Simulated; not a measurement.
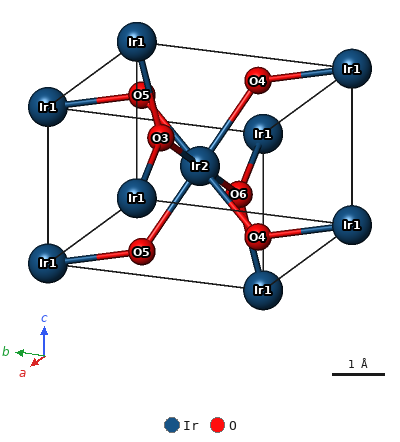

**Figure 1.** The input geometry (ball-and-stick view of the cell of the calculation, seen at an oblique angle; atoms are numbered from 1 in the order of the input). An atom can appear more than once, as a periodic image.

# IrO₂: geometry relaxation

- system: IrO₂ (P4₂/mnm, 6 atoms in the cell)
- method: DFT r2SCAN, scalar-relativistic, plane waves, PAW, no spin polarisation

The structure was made by swapping elements on the sites of another compound; it need not be a known phase. It belongs to a series of runs on one base structure; here: Hf -> Ir on all its sites, cell and atoms relaxed. Figures and captions count atoms from 1; the log counts them from 0 in places.

Input file
```yaml
crystal:
  lattice:
    - [4.4856226803, 0.0, 0.0]
    - [0.0, 4.4856226803, 0.0]
    - [0.0, 0.0, 3.1637065883]
  atoms:
    - { symbol: Ir, position: [0.0, 0.0, 0.0] }
    - { symbol: Ir, position: [0.5, 0.5, 0.5] }
    - { symbol: O, position: [0.1911731457, 0.8088268543, 0.5] }
    - { symbol: O, position: [0.3088268543, 0.3088268543, 0.0] }
    - { symbol: O, position: [0.6911731457, 0.6911731457, 0.0] }
    - { symbol: O, position: [0.8088268543, 0.1911731457, 0.5] }
basis:
  ecutwfc: 500
kpoints:
  mp_grid: { grid: [8, 8, 12] }
hamiltonian:
  xc: r2scan
scf:
  occupations: { method: gaussian, width: 0.1 }
output:
  forces: true
  stress: true
  eigenvalues: true
relax:
  adjacent_minimum: "off"
  f_tol: 0.01
  max_steps: 60
  cell: { stress_tol: 0.1 }
```

Run as:
```bash
dft run input.yaml --threads 1 --pin off --max-ram 2560MiB --backend cpu --events-out ev --progress --plain --runs-dir out
```

What the program printed
```
Engine: dft, aarch64-unknown-linux-gnu
Pseudopotentials: kind: paw
Pseudopotential: Ir, paw, valence charge 17, recommended cutoff 500 eV (meta_gga), Ir.paw
Pseudopotential: O, paw, valence charge 6, recommended cutoff 500 eV (meta_gga), O.paw
Functional definition: r2SCAN
  parameter k0 = 0.174
  parameter k1 = 0.065
  parameter a1 = 4.9479
  exchange = r2scan_x(k0 = k0, k1 = k1, a1 = a1)
  correlation = r2scan_c
Crystal: 6 atoms, lattice volume = 63.656 Å³
Basis set: ecut = 500 eV, 1583 PW (Γ), exchange–correlation on 144×144×96 points (64 copies of the dense FFT grid, shifted against one another)
Bands: 35, of which v1, the nominal top of the filled ones, is band 29 counted from 1 (28 counted from 0)
Symmetry: 16 space group operations
Space group: P42/mnm (ITA 136), of the structure as read, at distance tolerance 4.0e-5 Å
k-points: 105 of 768
Non-local potential: Ir, projectors of the file, l = 0: 3, l = 1: 2, l = 2: 2, l = 3: 1
Non-local potential: O, projectors of the file, l = 0: 2, l = 1: 2, l = 2: 1
PAW form: soft (Blöchl's): semilocal exchange-correlation on the pseudo side does not see the compensation charge
PAW frozen core: Ir, regenerated for the run's functional (the file was generated under x = pbe(κ = 0.804, μ = 0.2195149727645171), c = pbe(β = 0.06672455060314922))
PAW frozen core: O, regenerated for the run's functional (the file was generated under x = pbe(κ = 0.804, μ = 0.2195149727645171), c = pbe(β = 0.06672455060314922))
PAW one-centre angular grid: Ir, 590 points (default); XC on 160 Gauss nodes
PAW one-centre angular grid: O, 302 points (default); XC on 160 Gauss nodes
Initial density: superposition of atomic densities (neutral atoms: chi_scale 0, normalization atom), corrected by the library's trained network
Initial wavefunctions: pseudopotential atomic-orbital guess
Functional: x = r2scan, c = r2scan; τ floored in thin density (d = 2e-4 eV/Å³)
SCF iter   1: F=—  HF=-26166.885625 eV  |F-HF|=—  |Δ(HF+E_count)|=         —  Δρ=9.59e-3  dr2=1.45e-2  dr2_τ=5.51e-1  ethr=1.77e-3  ⟨swp⟩=5.6  Hψ=14028  notcnv=0  defer=5
preconditioner: auto → LDOS  [metal: Δε(μ)=0.011 eV  Ē_g=11.789 eV  σ=0.100 eV  W_gap=0.06  n_scr=18 (ndim 8)  ℏωp=30.2 eV  f_vac=0.027  D(μ)=2.39/eV (n_scr^D=18)  β→1.0]
SCF iter   2: F=—  HF=-26167.083257 eV  |F-HF|=—  |Δ(HF+E_count)|=   1.98e-1  Δρ=2.99e-3  dr2=4.71e-3  dr2_τ=5.29e-4  ethr=2.50e-5  ⟨swp⟩=2.0  Hψ=8074  notcnv=0  defer=116
SCF iter   3: F=—  HF=-26167.082835 eV  |F-HF|=—  |Δ(HF+E_count)|=   4.22e-4  Δρ=1.23e-3  dr2=2.72e-4  dr2_τ=2.46e-4  ethr=8.11e-6  ⟨swp⟩=2.0  Hψ=5481  notcnv=0  defer=116
SCF iter   4: F=—  HF=-26167.082830 eV  |F-HF|=—  |Δ(HF+E_count)|=   4.53e-6  Δρ=3.78e-4  dr2=6.69e-5  dr2_τ=4.43e-6  ethr=4.70e-7  ⟨swp⟩=2.0  Hψ=5703  notcnv=0  defer=116
SCF iter   5: F=—  HF=-26167.082824 eV  |F-HF|=—  |Δ(HF+E_count)|=   6.26e-6  Δρ=2.07e-4  dr2=2.91e-5  dr2_τ=8.86e-7  ethr=1.15e-7  ⟨swp⟩=2.1  Hψ=5579  notcnv=0  defer=116
SCF iter   6: F=—  HF=-26167.082818 eV  |F-HF|=—  |Δ(HF+E_count)|=   5.85e-6  Δρ=8.08e-5  dr2=4.21e-6  dr2_τ=1.16e-7  ethr=5.02e-8  ⟨swp⟩=2.4  Hψ=4853  notcnv=0  defer=116
SCF iter   7: F=—  HF=-26167.082818 eV  |F-HF|=—  |Δ(HF+E_count)|=   7.51e-7  Δρ=1.85e-5  dr2=2.08e-7  dr2_τ=5.15e-9  ethr=7.26e-9  ⟨swp⟩=2.6  Hψ=5578  notcnv=0  defer=116
SCF iter   8: F=-26167.082818 eV  HF=-26167.082818 eV  |F-HF|=1.49e-10  |Δ(HF+E_count)|=   3.49e-8  Δρ=8.64e-7  dr2=3.21e-10  dr2_τ=7.53e-11  ethr=1.72e-10  ⟨swp⟩=8.9  Hψ=14031  notcnv=0
SCF 1 converged in 8 iterations: F = -26167.082818 eV  dr2 = 3.21e-10
  greatest PAW one-centre occupation: 1.000 electrons in one spin orbital (limit 2), on the Ir atom at site 1 (counted from 0), in its partial waves of l = 0
relax step   1: F+E_penalty+E_count = -26167.08281756 eV  Δ(F+E_penalty+E_count) = +0.000e0 eV  max|allowed force component| = 2.611e-2 eV/Å  Δτ_max = 0.0000 Å  P = -0.023 GPa  Ω = 63.656 Å³  (8 SCF iters, dr2 threshold 1.00e-7 eV, accepted)
Crystal: 6 atoms, lattice volume = 63.663 Å³
Initial density: handed on by an earlier stage of this run
Initial wavefunctions: those handed on with the density
iter 1 solved again at ethr=6.57e-8 eV; its pass at ethr=3.10e-3 eV (dr2=3.81e-5 eV) is discarded
SCF iter   1: F=—  HF=-26167.082852 eV  |F-HF|=—  |Δ(HF+E_count)|=         —  Δρ=4.93e-4  dr2=5.41e-5  dr2_τ=5.87e-4  ethr=6.57e-8  ⟨swp⟩=3.1  Hψ=15818  notcnv=0
preconditioner: auto → LDOS  [metal: Δε(μ)=0.007 eV  Ē_g=11.789 eV  σ=0.100 eV  W_gap=0.04  n_scr=18 (ndim 8)  ℏωp=30.2 eV  f_vac=0.029  D(μ)=2.41/eV (n_scr^D=18)  β→1.0]
SCF iter   2: F=—  HF=-26167.082944 eV  |F-HF|=—  |Δ(HF+E_count)|=   9.20e-5  Δρ=2.16e-4  dr2=1.85e-5  dr2_τ=3.01e-6  ethr=6.57e-8  ⟨swp⟩=2.0  Hψ=6724  notcnv=0
SCF iter   3: F=—  HF=-26167.082937 eV  |F-HF|=—  |Δ(HF+E_count)|=   6.96e-6  Δρ=3.06e-5  dr2=1.41e-7  dr2_τ=8.65e-8  ethr=3.19e-8  ⟨swp⟩=2.1  Hψ=6307  notcnv=0
SCF iter   4: F=-26167.082937 eV  HF=-26167.082937 eV  |F-HF|=1.15e-9  |Δ(HF+E_count)|=   1.17e-7  Δρ=4.63e-6  dr2=6.21e-9  dr2_τ=1.85e-9  ethr=7.35e-11  ⟨swp⟩=5.8  Hψ=14705  notcnv=0
SCF 2 converged in 4 iterations: F = -26167.082937 eV  dr2 = 6.21e-9
relax step   2: F+E_penalty+E_count = -26167.08293732 eV  Δ(F+E_penalty+E_count) = -1.198e-4 eV  max|allowed force component| = 3.640e-3 eV/Å  Δτ_max = 0.0017 Å  P = +0.018 GPa  Ω = 63.663 Å³  energy of the carried Pulay correction = -6.021e-6 eV  (4 SCF iters, dr2 threshold 4.26e-8 eV, accepted)
Crystal: 6 atoms, lattice volume = 63.662 Å³
iter 1 solved again at ethr=2.03e-9 eV; its pass at ethr=3.10e-3 eV (dr2=1.18e-6 eV) is discarded
SCF iter   1: F=—  HF=-26167.082944 eV  |F-HF|=—  |Δ(HF+E_count)|=         —  Δρ=9.62e-5  dr2=2.46e-6  dr2_τ=1.73e-5  ethr=2.03e-9  ⟨swp⟩=3.0  Hψ=16826  notcnv=0
preconditioner: auto → LDOS  [metal: Δε(μ)=0.010 eV  Ē_g=11.788 eV  σ=0.100 eV  W_gap=0.05  n_scr=18 (ndim 8)  ℏωp=30.2 eV  f_vac=0.028  D(μ)=2.41/eV (n_scr^D=18)  β→1.0]
SCF iter   2: F=—  HF=-26167.082951 eV  |F-HF|=—  |Δ(HF+E_count)|=   7.33e-6  Δρ=4.62e-5  dr2=1.05e-6  dr2_τ=1.35e-7  ethr=2.03e-9  ⟨swp⟩=2.0  Hψ=6726  notcnv=0
SCF iter   3: F=-26167.082951 eV  HF=-26167.082951 eV  |F-HF|=8.00e-9  |Δ(HF+E_count)|=   3.85e-7  Δρ=8.51e-6  dr2=1.15e-8  dr2_τ=3.67e-9  ethr=1.08e-10  ⟨swp⟩=3.2  Hψ=16238  notcnv=0
SCF 3 converged in 3 iterations: F = -26167.082951 eV  dr2 = 1.15e-8
relax step   3: F+E_penalty+E_count = -26167.08295111 eV  Δ(F+E_penalty+E_count) = -1.378e-5 eV  max|allowed force component| = 4.547e-4 eV/Å  Δτ_max = 0.0001 Å  P = -0.005 GPa  Ω = 63.662 Å³  energy of the carried Pulay correction = -4.597e-6 eV  (3 SCF iters, dr2 threshold 6.28e-8 eV, accepted)
Initial wavefunctions: pseudopotential atomic-orbital guess (no wavefunctions were taken with the density)
iter 1 solved again at ethr=4.47e-8 eV; its pass at ethr=3.10e-3 eV (dr2=2.59e-5 eV) is discarded
SCF iter   1: F=—  HF=-26167.082950 eV  |F-HF|=—  |Δ(HF+E_count)|=         —  Δρ=1.03e-5  dr2=1.42e-8  dr2_τ=1.15e-8  ethr=4.47e-8  ⟨swp⟩=4.0  Hψ=24380  notcnv=0
preconditioner: auto → LDOS  [metal: Δε(μ)=0.009 eV  Ē_g=11.788 eV  σ=0.100 eV  W_gap=0.05  n_scr=18 (ndim 8)  ℏωp=30.2 eV  f_vac=0.028  D(μ)=2.41/eV (n_scr^D=18)  β→1.0]
SCF iter   2: F=—  HF=-26167.082950 eV  |F-HF|=—  |Δ(HF+E_count)|=   4.57e-7  Δρ=1.67e-6  dr2=7.50e-10  dr2_τ=3.32e-10  ethr=2.45e-11  ⟨swp⟩=2.8  Hψ=7238  notcnv=0
SCF iter   3: F=—  HF=-26167.082950 eV  |F-HF|=—  |Δ(HF+E_count)|=  3.64e-12  Δρ=7.53e-7  dr2=3.01e-10  dr2_τ=4.19e-11  ethr=1.00e-12  ⟨swp⟩=6.5  Hψ=15527  notcnv=0
SCF iter   4: F=-26167.082950 eV  HF=-26167.082950 eV  |F-HF|=4.00e-11  |Δ(HF+E_count)|=  1.02e-10  Δρ=2.70e-7  dr2=3.38e-11  dr2_τ=1.45e-12  ethr=1.00e-12  ⟨swp⟩=4.0  Hψ=11949  notcnv=0
SCF 4 converged in 4 iterations: F = -26167.082950 eV  dr2 = 3.38e-11
relax step   4: F+E_penalty+E_count = -26167.08294986 eV  Δ(F+E_penalty+E_count) = +1.249e-6 eV  max|allowed force component| = 4.365e-4 eV/Å  Δτ_max = 0.0000 Å  P = -0.005 GPa  Ω = 63.662 Å³  stress off target by 6.18e-3 GPa  SCF on the basis re-selected at this cell (its energy is not comparable with the rows above)  (4 SCF iters)
```

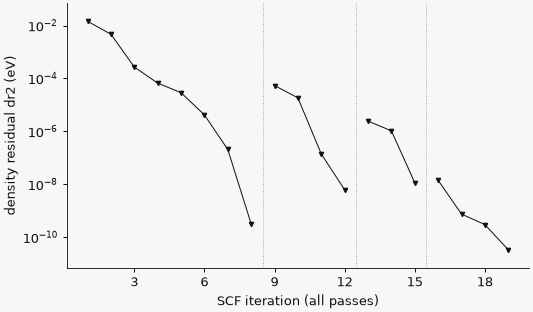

**Figure 2.** Convergence of the self-consistent field: density residual dr2 against the SCF iteration. The dotted lines part the SCF passes of the relaxation: geometry steps, rejected trials and re-solves on a re-selected basis. The passes take 8, 4, 3 and 4 iterations.

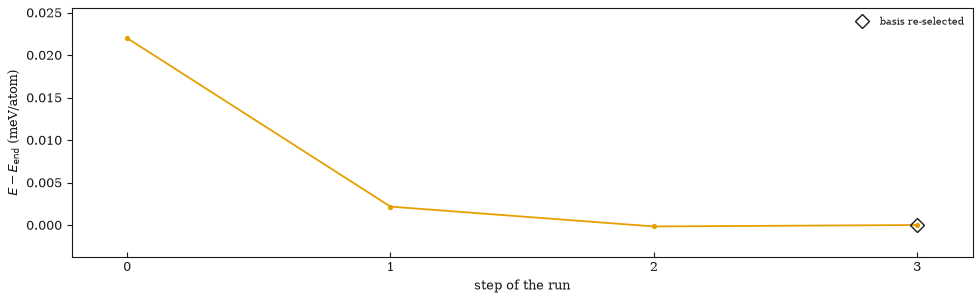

**Figure 3.** Progress of the relaxation, step by step (the first geometry is step 0 here and step 1 in the log). No atom moves by more than 0.005 Å relative to the cell. The space group stays P4_2/mnm (No. 136). Over 2 geometry steps the energy falls by next to nothing (0.0 meV per atom). Largest force component: 0.026 eV/Å at the start, 0.00044 eV/Å at the end. Pressure: −0.02 GPa at the start and 0.00 GPa at the end. A last SCF at the same geometry on a re-selected plane-wave basis shifts the energy by +0.0 meV per atom. (Atoms are counted from 1 in the order of the input.)

```
basis re-selected at this cell: Δ(F+E_penalty+E_count) = +1.249e-6 eV, ΔP = +0.000 GPa vs the last step (what re-selecting the basis moved, of the pressure what is left beyond the Pulay correction that the steps carried, after the strain that the cell walked since its last selection, with what the two solves' SCF thresholds leave and, on support functions, any second-order correction that the steps lacked; it is no measure of the basis error at this ecutwfc). This SCF's stress stands 6.18e-3 GPa from its target on what of the cell is left free (relax.cell.stress_tol is 1.00e-1 GPa) and its largest allowed force component is 4.36e-4 eV/Å (relax.f_tol is 1.00e-2 eV/Å): within both
SCF converged after 4 iterations
Free energy (F): -26167.082950 eV
Harris-Foulkes:  -26167.082950 eV  (|F-HF|=4.00e-11)
Internal energy: -26167.070896 eV  (E = F + TS)
E sigma→0 (E₀):  -26167.076923 eV
Entropy (-TS):   -0.012054 eV (-2.009 meV/atom)
Fermi energy:    14.239064 eV
--- Per-component energies (eV) ---
  E_band       = -510.133052
  E_kinetic    = 1946.089575
  E_local      = -4444.507791  (includes V_loc(G=0)·N_el)
  E_nonlocal   = 339.348328
  E_hartree    = 1643.483029
  E_xc         = -798.715409
  E_vxc        = -1078.888796  (∫ρ·V_xc dr)
  E_paw        = -19138.610884  (= ΣΔE_a)
  E_vpaw       = -625.527615  (= ΣTr[D̂ρ^β])
  E_aug_tail   = 0.004242  (compensation charges beyond the density's cutoff)
  E_vtau       = 66.382721  (kinetic-family band-sum trace: ∫τ·v_τ [+ j·A + Jᵃ·Aᵃ] dr)
  E_ewald      = -5713.400435
  E_core_change = -0.761551  (= ΣΔE_core)
  E_smearing   = -0.012054  (= −TS)
  E_closure    = -0.000000  (closes the sum)
  Σ components = -26167.082950   (vs F -26167.082950, Δ=0.00e0)
--- Forces (eV/Å), atoms counted from 1 ---
  atom   1  Ir    -0.00000000    -0.00000000    -0.00000000
  atom   2  Ir    -0.00000000    -0.00000000     0.00000000
  atom   3  O     -0.00043648     0.00043648     0.00000000
  atom   4  O      0.00043648     0.00043648     0.00000000
  atom   5  O     -0.00043648    -0.00043648    -0.00000000
  atom   6  O      0.00043648    -0.00043648    -0.00000000
  max |Σ_I F_I| component: 1.39e-17 eV/Å
--- Stress (GPa, compression-positive) ---
       -0.004180      -0.000000       0.000000
       -0.000000      -0.004180      -0.000000
        0.000000      -0.000000      -0.006179
  P = ⅓ Tr σ = -0.0048 GPa (-0.048 kbar)
--- Band table (eV; the first three rows and the last of 105) ---
  k-point 0: bands = ["-81.1780", "-81.1761", "-37.5302", "-37.5302", "-37.4193", "-37.4016", "-37.2648", "-37.2648", "-8.1025", "-6.9169", "-5.8094", "-5.8094", "4.1698", "4.4019", "6.0677", "6.0773", "6.0773", "8.9225", "9.1953", "9.1953", "10.5214", "11.1728", "11.1728", "11.5501", "11.7631", "11.7631", "11.7737", "11.8297", "11.9956", "15.3687", "15.5211", "18.8865", "18.8865", "19.0517", "20.4569"]
  k-point 1: bands = ["-81.1778", "-81.1760", "-37.5296", "-37.5296", "-37.4268", "-37.4098", "-37.2637", "-37.2637", "-8.0350", "-6.8791", "-5.8490", "-5.8490", "4.2696", "4.4756", "6.1271", "6.1271", "6.1415", "8.6385", "9.2577", "9.2577", "10.0452", "10.6994", "10.6994", "11.6567", "11.8647", "11.8734", "12.0788", "12.2470", "12.2470", "15.4470", "15.5357", "18.6787", "18.6787", "19.2664", "20.3038"]
  k-point 2: bands = ["-81.1771", "-81.1755", "-37.5279", "-37.5279", "-37.4472", "-37.4320", "-37.2608", "-37.2608", "-7.8433", "-6.7796", "-5.9553", "-5.9553", "4.5589", "4.6833", "6.2680", "6.2680", "6.3609", "7.9872", "9.2234", "9.4055", "9.4055", "10.0840", "10.0840", "11.2723", "12.0228", "12.1913", "12.2765", "12.9087", "12.9087", "15.2322", "15.9667", "18.2061", "18.2061", "19.5265", "20.2121"]
  k-point 104: bands = ["-81.1741", "-81.1741", "-37.5259", "-37.5259", "-37.5213", "-37.5213", "-37.2493", "-37.2493", "-6.5531", "-6.5531", "-6.4718", "-6.4718", "5.8085", "5.8085", "6.1413", "6.1413", "6.6483", "6.6483", "8.4637", "8.4637", "9.7085", "9.7085", "10.8660", "10.8660", "12.2662", "12.2662", "12.9769", "12.9769", "13.7356", "13.7356", "16.8954", "16.8954", "17.9293", "17.9293", "24.1094"]
--- Relaxed structure (3 steps of the walk, 3 accepted, 1 SCFs on fresh bases) ---
  F+E_penalty+E_count = -26167.08294986 eV   max|allowed force component| = 4.365e-4 eV/Å   (the final SCF, on the basis selected at the relaxed cell)
  cell:  # Å, volume = 63.6617 Å³
    - [4.487354247463549, 4.0568031776879417e-35, 0.0]
    - [4.0568031776879417e-35, 4.487354247463549, 0.0]
    - [0.0, 0.0, 3.1615331442402894]
  atoms:
    - { symbol: Ir, position: [-1.5610182865776055e-20, 1.0733905199190925e-35, 0.0] }
    - { symbol: Ir, position: [0.5, 0.5, 0.5000000000000001] }
    - { symbol: O, position: [0.19142804141280795, 0.8085719585871922, 0.5000000000000001] }
    - { symbol: O, position: [0.30857195858719216, 0.30857195858719216, 0.0] }
    - { symbol: O, position: [0.6914280414128079, 0.6914280414128079, 0.0] }
    - { symbol: O, position: [0.8085719585871922, 0.19142804141280795, 0.5000000000000001] }
```

Trajectory as extended XYZ (Å, eV, eV/Å), 4 frames, from step=1 to step=4
```
6
Lattice="4.4856 0.0000 0.0000 0.0000 4.4856 0.0000 0.0000 0.0000 3.1637" Properties=species:S:1:pos:R:3:forces:R:3 step=1 energy=-26167.08282 pressure_GPa=-0.02
Ir    0.0000    0.0000    0.0000    0.0000   0.0000   0.0000
Ir    2.2428    2.2428    1.5819    0.0000   0.0000   0.0000
O     0.8575    3.6281    1.5819    0.0261  -0.0261   0.0000
O     1.3853    1.3853    0.0000   -0.0261  -0.0261   0.0000
O     3.1003    3.1003    0.0000    0.0261   0.0261   0.0000
O     3.6281    0.8575    1.5819   -0.0261   0.0261   0.0000
6
Lattice="4.4881 0.0000 0.0000 0.0000 4.4881 0.0000 0.0000 0.0000 3.1605" Properties=species:S:1:pos:R:3:forces:R:3 step=2 energy=-26167.08294 pressure_GPa=0.02
Ir    0.0000    0.0000    0.0000    0.0000   0.0000   0.0000
Ir    2.2441    2.2441    1.5803    0.0000   0.0000   0.0000
O     0.8592    3.6289    1.5803    0.0036  -0.0036   0.0000
O     1.3849    1.3849    0.0000   -0.0036  -0.0036   0.0000
O     3.1033    3.1033    0.0000    0.0036   0.0036   0.0000
O     3.6289    0.8592    1.5803   -0.0036   0.0036   0.0000
6
Lattice="4.4874 0.0000 0.0000 0.0000 4.4874 0.0000 0.0000 0.0000 3.1615" Properties=species:S:1:pos:R:3:forces:R:3 step=3 energy=-26167.08295 pressure_GPa=-0.01
Ir    0.0000    0.0000    0.0000    0.0000   0.0000   0.0000
Ir    2.2437    2.2437    1.5808    0.0000   0.0000   0.0000
O     0.8590    3.6283    1.5808   -0.0005   0.0005   0.0000
O     1.3847    1.3847    0.0000    0.0005   0.0005   0.0000
O     3.1027    3.1027    0.0000   -0.0005  -0.0005   0.0000
O     3.6283    0.8590    1.5808    0.0005  -0.0005   0.0000
6
Lattice="4.4874 0.0000 0.0000 0.0000 4.4874 0.0000 0.0000 0.0000 3.1615" Properties=species:S:1:pos:R:3:forces:R:3 step=4 energy=-26167.08295 pressure_GPa=-0.00
Ir    0.0000    0.0000    0.0000    0.0000   0.0000   0.0000
Ir    2.2437    2.2437    1.5808    0.0000   0.0000   0.0000
O     0.8590    3.6283    1.5808   -0.0004   0.0004   0.0000
O     1.3847    1.3847    0.0000    0.0004   0.0004   0.0000
O     3.1027    3.1027    0.0000   -0.0004  -0.0004   0.0000
O     3.6283    0.8590    1.5808    0.0004  -0.0004   0.0000
```

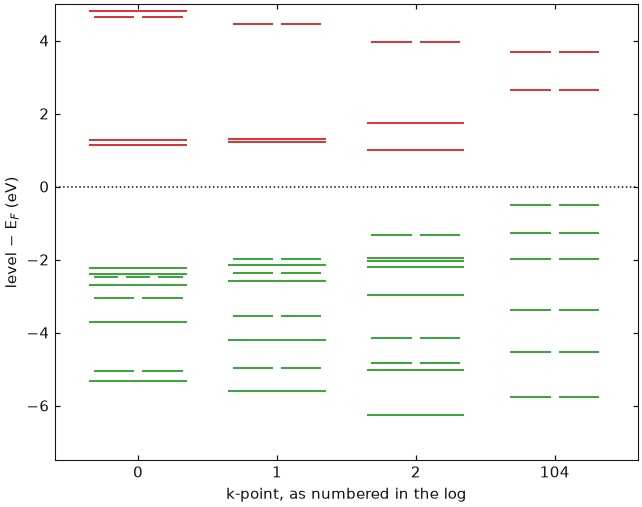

**Figure 4.** Kohn–Sham levels near the Fermi level (dotted) at the few k-points that the log prints; levels within 0.02 eV of each other stand side by side. The system is metallic on the full mesh.

Key numbers

| quantity | value |
| --- | --- |
| outcome | converged |
| space group (tolerance 0.01 Å) | P4₂/mnm (136) |
| electrons treated | 58 |
| free energy | −26167.0829 eV |
| Fermi energy | 14.239 eV |
| gap on the k-point mesh | none (metallic) |
| pressure | 0.00 GPa |
| final volume | 63.66 Å³ |
| largest force (length of the vector) at the end | 0.001 eV/Å |
| final cell | a = 4.487 Å, b = 4.487 Å, c = 3.162 Å, α = 90.00°, β = 90.00°, γ = 90.00° |
| hardware | 1 thread of Arm Neoverse V2, 24 GiB of memory available, shared host |
| wall time | 94 s |
| peak memory | 0.62 GiB |

Notes

Spin–orbit coupling is left out, which matters for Ir.
